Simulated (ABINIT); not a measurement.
**Run report: GaN, phonons q calculation (part 3 of 3)**

The same run, continued: GaN (P6₃mc, 4 atoms in the cell); Kohn-Sham DFT of a periodic cell, LDA, PseudoDojo NC SR LDA v0.4.1 standard, no spin polarisation (ABINIT 10.8.3); cutoff 979.61 eV, 4×4×4 k-mesh, fixed occupations. The structure derives from an entry of the Crystallography Open Database.

Geometry of the input (Å; fractional positions):
```
3.1503  0.0000  0.0000
-1.5752  2.7283  0.0000
0.0000  0.0000  5.1356
Ga 0.6667  0.3333  0.4993
Ga 0.3333  0.6667  -0.0007
N  0.6667  0.3333  0.8757
N  0.3333  0.6667  0.3757
```

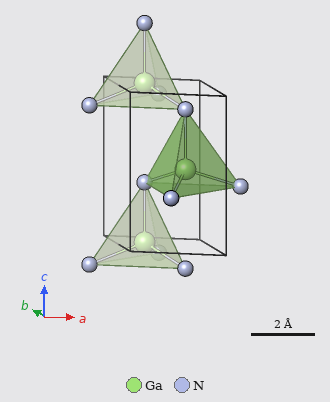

*The structure as given in the input (polyhedral view of the cell of the calculation, seen slightly off an axis; polyhedra are completed across the faces of the cell).*

## Log, continued
```
     iter   2DEtotal(Ha)        deltaE(Ha) residm    vres2
-ETOT  1   11.866450521157     -1.299E+03 1.073E+00 1.630E+04
 ETOT  2   8.2667383809429     -3.600E+00 1.816E-01 7.708E+02
 ETOT  3   8.1750125188090     -9.173E-02 4.727E-03 2.550E+02
 ETOT  4   8.1332929592517     -4.172E-02 1.015E-03 4.831E+01
 ETOT  5   8.1192068803906     -1.409E-02 1.112E-04 1.172E+00
 ETOT  6   8.1188329845542     -3.739E-04 8.521E-06 4.957E-02
 ETOT  7   8.1188193435977     -1.364E-05 2.602E-07 3.617E-02
 ETOT  8   8.1188113156249     -8.028E-06 7.035E-08 1.314E-03
 ETOT  9   8.1188109516369     -3.640E-07 1.070E-08 6.260E-05
 ETOT 10   8.1188109366282     -1.501E-08 1.583E-09 2.775E-06
 ETOT 11   8.1188109355661     -1.062E-09 1.597E-10 2.579E-07
 ETOT 12   8.1188109354699     -9.618E-11 2.999E-11 1.006E-08
 ETOT 13   8.1188109354511     -1.887E-11 2.629E-12 1.243E-09
 ETOT 14   8.1188109354547      3.638E-12 4.582E-13 4.960E-11

 At SCF step   14       vres2   =  4.96E-11 < tolvrs=  1.00E-09 =>converged.
================================================================================

 ----iterations are completed or convergence reached----

 Mean square residual over all n,k,spin=   99.050E-17; max=  45.819E-14

 2DEtotal=    0.8118810935E+01 Ha. Also 2DEtotal=    0.220924100223E+03 eV
    (2DErelax=   -1.3023440298E+03 Ha. 2DEnonrelax=    1.3104628407E+03 Ha)
    (  non-var. 2DEtotal :    8.1188104991E+00 Ha)

--------------------------------------------------------------------------------
 Perturbation wavevector (in red.coord.)   0.500000  0.000000  0.000000
 Perturbation : displacement of atom   3   along direction   2
 The set of symmetries contains only one element for this perturbation.
 symkpt : not enough symmetry to change the number of k points.

--------------------------------------------------------------------------------

--------------------------------------------------------------------------------

 Initialisation of the first-order wave-functions :
  ireadwf=   0

--- !BeginCycle
iteration_state: {dtset: 2, }
solver: {iscf: 7, nstep: 80, nline: 4, wfoptalg: 0, }
tolerances: {tolvrs: 1.00E-09, }
...

     iter   2DEtotal(Ha)        deltaE(Ha) residm    vres2
-ETOT  1   10.190539369523     -1.268E+03 1.361E+00 3.964E+03
 ETOT  2   6.1298577742266     -4.061E+00 2.322E-01 8.237E+01
 ETOT  3   6.0521595980365     -7.770E-02 2.578E-03 2.006E+01
 ETOT  4   6.0452496176044     -6.910E-03 4.531E-04 1.553E+00
 ETOT  5   6.0443891263167     -8.605E-04 3.117E-05 1.431E-02
 ETOT  6   6.0443817136543     -7.413E-06 3.270E-06 1.448E-03
 ETOT  7   6.0443810367390     -6.769E-07 4.131E-07 1.523E-04
 ETOT  8   6.0443809622861     -7.445E-08 5.809E-08 9.136E-06
 ETOT  9   6.0443809559836     -6.303E-09 7.211E-09 5.656E-07
 ETOT 10   6.0443809553774     -6.062E-10 9.657E-10 5.619E-09
 ETOT 11   6.0443809553196     -5.775E-11 1.446E-10 1.096E-09
 ETOT 12   6.0443809553158     -3.865E-12 1.719E-11 3.872E-10

 At SCF step   12       vres2   =  3.87E-10 < tolvrs=  1.00E-09 =>converged.
================================================================================

 ----iterations are completed or convergence reached----

 Mean square residual over all n,k,spin=   30.785E-15; max=  17.187E-12

 2DEtotal=    0.6044380955E+01 Ha. Also 2DEtotal=    0.164475984793E+03 eV
    (2DErelax=   -1.2719543361E+03 Ha. 2DEnonrelax=    1.2779987170E+03 Ha)
    (  non-var. 2DEtotal :    6.0443813736E+00 Ha)

--------------------------------------------------------------------------------
 Perturbation wavevector (in red.coord.)   0.500000  0.000000  0.000000
 Perturbation : displacement of atom   3   along direction   3
 Found     2 symmetries that leave the perturbation invariant.
 symkpt : the number of k-points, thanks to the symmetries,
 is reduced to    40 .

--------------------------------------------------------------------------------

--------------------------------------------------------------------------------

 Initialisation of the first-order wave-functions :
  ireadwf=   0

--- !BeginCycle
iteration_state: {dtset: 2, }
solver: {iscf: 7, nstep: 80, nline: 4, wfoptalg: 0, }
tolerances: {tolvrs: 1.00E-09, }
...

     iter   2DEtotal(Ha)        deltaE(Ha) residm    vres2
-ETOT  1   27.739991541981     -3.369E+03 2.841E+00 1.572E+04
 ETOT  2   18.446474969247     -9.294E+00 2.789E-01 7.048E+02
 ETOT  3   18.234675737972     -2.118E-01 6.396E-03 1.619E+02
 ETOT  4   18.201611244366     -3.306E-02 2.811E-04 8.541E+00
 ETOT  5   18.199226318020     -2.385E-03 3.881E-05 7.815E-01
 ETOT  6   18.199062027102     -1.643E-04 5.564E-06 3.780E-01
 ETOT  7   18.198954941161     -1.071E-04 4.729E-07 4.232E-03
 ETOT  8   18.198954114474     -8.267E-07 5.369E-08 4.384E-04
 ETOT  9   18.198953998222     -1.163E-07 2.221E-09 1.443E-04
 ETOT 10   18.198953964303     -3.392E-08 2.984E-10 2.152E-05
 ETOT 11   18.198953959086     -5.217E-09 2.386E-11 1.096E-06
 ETOT 12   18.198953958773     -3.133E-10 3.174E-12 2.841E-08
 ETOT 13   18.198953958754     -1.864E-11 1.053E-13 7.387E-09
 ETOT 14   18.198953958768      1.410E-11 8.455E-15 4.248E-10

 At SCF step   14       vres2   =  4.25E-10 < tolvrs=  1.00E-09 =>converged.
================================================================================

 ----iterations are completed or convergence reached----

 Mean square residual over all n,k,spin=   60.531E-17; max=  84.555E-16

 2DEtotal=    0.1819895396E+02 Ha. Also 2DEtotal=    0.495218765445E+03 eV
    (2DErelax=   -3.3790116014E+03 Ha. 2DEnonrelax=    3.3972105554E+03 Ha)
    (  non-var. 2DEtotal :    1.8198954174E+01 Ha)

================================================================================

 ---- first-order wavefunction calculations are completed ----

 ==> Compute Derivative Database <==

  Dynamical matrix, in cartesian coordinates,
   if specified in the inputs, asr has been imposed
     j1       j2             matrix element
  dir pert dir pert     real part    imaginary part

   1    1   1    1         0.2455157789        -0.0000000000
   1    1   2    1         0.0504451035        -0.0000000000
   1    1   3    1         0.0090082350        -0.0000000000
   1    1   1    2        -0.0061408266         0.0000000000
   1    1   2    2         0.0002107840         0.0000000000
   1    1   3    2        -0.0131182664        -0.0000000000
   1    1   1    3        -0.0275830511         0.0000000000
   1    1   2    3        -0.0099317967        -0.0000000000
   1    1   3    3         0.0032356664         0.0000000000
   1    1   1    4        -0.0089666783        -0.0000000000
   1    1   2    4         0.0594215872         0.0000000000
   1    1   3    4        -0.0382877607         0.0000000000

   2    1   1    1         0.0504451035        -0.0000000000
   2    1   2    1         0.1872667940        -0.0000000000
   2    1   3    1         0.0052009082        -0.0000000000
   2    1   1    2         0.0002107840         0.0000000000
   2    1   2    2        -0.0063842190         0.0000000000
   2    1   3    2        -0.0075738346        -0.0000000000
   2    1   1    3        -0.0099317967        -0.0000000000
   2    1   2    3        -0.0161148004         0.0000000000
   2    1   3    3         0.0018681129         0.0000000000
   2    1   1    4         0.0594215872         0.0000000000
   2    1   2    4        -0.0775808193        -0.0000000000
   2    1   3    4        -0.0221054496         0.0000000000

   3    1   1    1         0.0090081344         0.0000000000
   3    1   2    1         0.0052008501         0.0000000000
   3    1   3    1         0.1752677352         0.0000000000
   3    1   1    2         0.0131182664        -0.0000000000
   3    1   2    2         0.0075738346        -0.0000000000
   3    1   3    2        -0.0204466490        -0.0000000000
   3    1   1    3        -0.0018555132         0.0000000000
   3    1   2    3        -0.0010712810         0.0000000000
   3    1   3    3        -0.0726235761         0.0000000000
   3    1   1    4        -0.0487173378        -0.0000000000
   3    1   2    4        -0.0281269688        -0.0000000000
   3    1   3    4        -0.0165192076        -0.0000000000

   1    2   1    1        -0.0061408266        -0.0000000000
   1    2   2    1         0.0002107840        -0.0000000000
   1    2   3    1         0.0131182664         0.0000000000
   1    2   1    2         0.2455157789        -0.0000000000
   1    2   2    2         0.0504451035        -0.0000000000
   1    2   3    2        -0.0090082350         0.0000000000
   1    2   1    3        -0.0089666783        -0.0000000000
   1    2   2    3         0.0594215872         0.0000000000
   1    2   3    3         0.0382877607        -0.0000000000
   1    2   1    4        -0.0275830511         0.0000000000
   1    2   2    4        -0.0099317967        -0.0000000000
   1    2   3    4        -0.0032356664        -0.0000000000

   2    2   1    1         0.0002107840        -0.0000000000
   2    2   2    1        -0.0063842190        -0.0000000000
   2    2   3    1         0.0075738346         0.0000000000
   2    2   1    2         0.0504451035        -0.0000000000
   2    2   2    2         0.1872667940        -0.0000000000
   2    2   3    2        -0.0052009082         0.0000000000
   2    2   1    3         0.0594215872         0.0000000000
   2    2   2    3        -0.0775808193        -0.0000000000
   2    2   3    3         0.0221054496        -0.0000000000
   2    2   1    4        -0.0099317967        -0.0000000000
   2    2   2    4        -0.0161148004         0.0000000000
   2    2   3    4        -0.0018681129        -0.0000000000

   3    2   1    1        -0.0131182664         0.0000000000
   3    2   2    1        -0.0075738346         0.0000000000
   3    2   3    1        -0.0204466490         0.0000000000
   3    2   1    2        -0.0090081344        -0.0000000000
   3    2   2    2        -0.0052008501        -0.0000000000
   3    2   3    2         0.1752677352         0.0000000000
   3    2   1    3         0.0487173378         0.0000000000
   3    2   2    3         0.0281269688         0.0000000000
   3    2   3    3        -0.0165192076        -0.0000000000
   3    2   1    4         0.0018555132        -0.0000000000
   3    2   2    4         0.0010712810        -0.0000000000
   3    2   3    4        -0.0726235761         0.0000000000

   1    3   1    1        -0.0275829856        -0.0000000000
   1    3   2    1        -0.0099317277         0.0000000000
   1    3   3    1        -0.0018554937         0.0000000000
   1    3   1    2        -0.0089666783         0.0000000000
   1    3   2    2         0.0594215872        -0.0000000000
   1    3   3    2         0.0487173378        -0.0000000000
   1    3   1    3         0.2290751625        -0.0000000000
   1    3   2    3         0.0337927574        -0.0000000000
   1    3   3    3        -0.0003393973        -0.0000000000
   1    3   1    4         0.0027400317        -0.0000000000
   1    3   2    4         0.0095853417         0.0000000000
   1    3   3    4        -0.0038795114        -0.0000000000

   2    3   1    1        -0.0099317277         0.0000000000
   2    3   2    1        -0.0161148146        -0.0000000000
   2    3   3    1        -0.0010712698         0.0000000000
   2    3   1    2         0.0594215872        -0.0000000000
   2    3   2    2        -0.0775808193         0.0000000000
   2    3   3    2         0.0281269688        -0.0000000000
   2    3   1    3         0.0337927574        -0.0000000000
   2    3   2    3         0.1900546479        -0.0000000000
   2    3   3    3        -0.0001959524        -0.0000000000
   2    3   1    4         0.0095853417         0.0000000000
   2    3   2    4        -0.0083281676        -0.0000000000
   2    3   3    4        -0.0022398369        -0.0000000000

   3    3   1    1         0.0032357482         0.0000000000
   3    3   2    1         0.0018681601         0.0000000000
   3    3   3    1        -0.0726236074        -0.0000000000
   3    3   1    2         0.0382877607         0.0000000000
   3    3   2    2         0.0221054496         0.0000000000
   3    3   3    2        -0.0165192076         0.0000000000
   3    3   1    3        -0.0003393915        -0.0000000000
   3    3   2    3        -0.0001959491        -0.0000000000
   3    3   3    3         0.1932273312         0.0000000000
   3    3   1    4         0.0038795114        -0.0000000000
   3    3   2    4         0.0022398369        -0.0000000000
   3    3   3    4        -0.0209741555         0.0000000000

   1    4   1    1        -0.0089666783         0.0000000000
   1    4   2    1         0.0594215872        -0.0000000000
   1    4   3    1        -0.0487173378         0.0000000000
   1    4   1    2        -0.0275829856        -0.0000000000
   1    4   2    2        -0.0099317277         0.0000000000
   1    4   3    2         0.0018554937        -0.0000000000
   1    4   1    3         0.0027400317         0.0000000000
   1    4   2    3         0.0095853417        -0.0000000000
   1    4   3    3         0.0038795114         0.0000000000
   1    4   1    4         0.2290751625        -0.0000000000
   1    4   2    4         0.0337927574        -0.0000000000
   1    4   3    4         0.0003393973         0.0000000000

   2    4   1    1         0.0594215872        -0.0000000000
   2    4   2    1        -0.0775808193         0.0000000000
   2    4   3    1        -0.0281269688         0.0000000000
   2    4   1    2        -0.0099317277         0.0000000000
   2    4   2    2        -0.0161148146        -0.0000000000
   2    4   3    2         0.0010712698        -0.0000000000
   2    4   1    3         0.0095853417        -0.0000000000
   2    4   2    3        -0.0083281676         0.0000000000
   2    4   3    3         0.0022398369         0.0000000000
   2    4   1    4         0.0337927574        -0.0000000000
   2    4   2    4         0.1900546479        -0.0000000000
   2    4   3    4         0.0001959524         0.0000000000

   3    4   1    1        -0.0382877607        -0.0000000000
   3    4   2    1        -0.0221054496        -0.0000000000
   3    4   3    1        -0.0165192076         0.0000000000
   3    4   1    2        -0.0032357482        -0.0000000000
   3    4   2    2        -0.0018681601        -0.0000000000
   3    4   3    2        -0.0726236074        -0.0000000000
   3    4   1    3        -0.0038795114         0.0000000000
   3    4   2    3        -0.0022398369         0.0000000000
   3    4   3    3        -0.0209741555        -0.0000000000
   3    4   1    4         0.0003393915         0.0000000000
   3    4   2    4         0.0001959491         0.0000000000
   3    4   3    4         0.1932273312         0.0000000000

  Phonon wavevector (reduced coordinates) :  0.50000  0.00000  0.00000
 Phonon energies in Hartree :
   6.254907E-04  8.422808E-04  8.949801E-04  1.088325E-03  1.402562E-03
   1.453303E-03  2.634076E-03  2.686772E-03  2.777918E-03  2.929288E-03
   3.112758E-03  3.197721E-03
 Phonon frequencies in cm-1    :
   1.372793E+02  1.848593E+02  1.964254E+02  2.388597E+02  3.078267E+02
   3.189632E+02  5.781129E+02  5.896782E+02  6.096824E+02  6.429045E+02
   6.831714E+02  7.018187E+02

== END DATASET(S) ==============================================================
================================================================================

 -outvars: echo values of variables after computation  --------
            acell      5.9532923513E+00  5.9532923498E+00  9.7048524722E+00 Bohr
           etotal1    -1.7354624713E+02
           etotal2     1.8198953959E+01
            fcart1    -2.8946889236E-27 -1.6712494298E-27 -1.1737950099E-05
                      -2.8946889236E-27 -1.6712494298E-27 -1.1737950099E-05
                      -2.8946889236E-27 -1.6712494298E-27  1.1737950099E-05
                       8.6840667708E-27  5.0137482893E-27  1.1737950099E-05
            fcart2     0.0000000000E+00  0.0000000000E+00  0.0000000000E+00
                       0.0000000000E+00  0.0000000000E+00  0.0000000000E+00
                       0.0000000000E+00  0.0000000000E+00  0.0000000000E+00
                       0.0000000000E+00  0.0000000000E+00  0.0000000000E+00
            rprim      1.0000000000E+00  0.0000000000E+00  0.0000000000E+00
                      -5.0000000010E-01  8.6602540370E-01  0.0000000000E+00
                       0.0000000000E+00  0.0000000000E+00  1.0000000000E+00
           strten1    -7.8050856769E-06 -7.8050686334E-06  1.5799879396E-05
                       0.0000000000E+00  0.0000000000E+00 -7.5513387894E-13
           strten2     0.0000000000E+00  0.0000000000E+00  0.0000000000E+00
                       0.0000000000E+00  0.0000000000E+00  0.0000000000E+00
           xangst      1.5751733200E+00  9.0942674000E-01  2.5641688883E+00
                       5.6643561972E-11  1.8188534800E+00 -3.6244917117E-03
                       1.5751733200E+00  9.0942674000E-01  4.4972629067E+00
                       5.6643561972E-11  1.8188534800E+00  1.9294695267E+00
             xred      6.6666666667E-01  3.3333333333E-01  4.9929424000E-01
                       3.3333333333E-01  6.6666666667E-01 -7.0576000000E-04
                       6.6666666667E-01  3.3333333333E-01  8.7570576000E-01
                       3.3333333333E-01  6.6666666667E-01  3.7570576000E-01
 Calculation completed.
```

Command: `abinit run.abi > log 2>&1`.
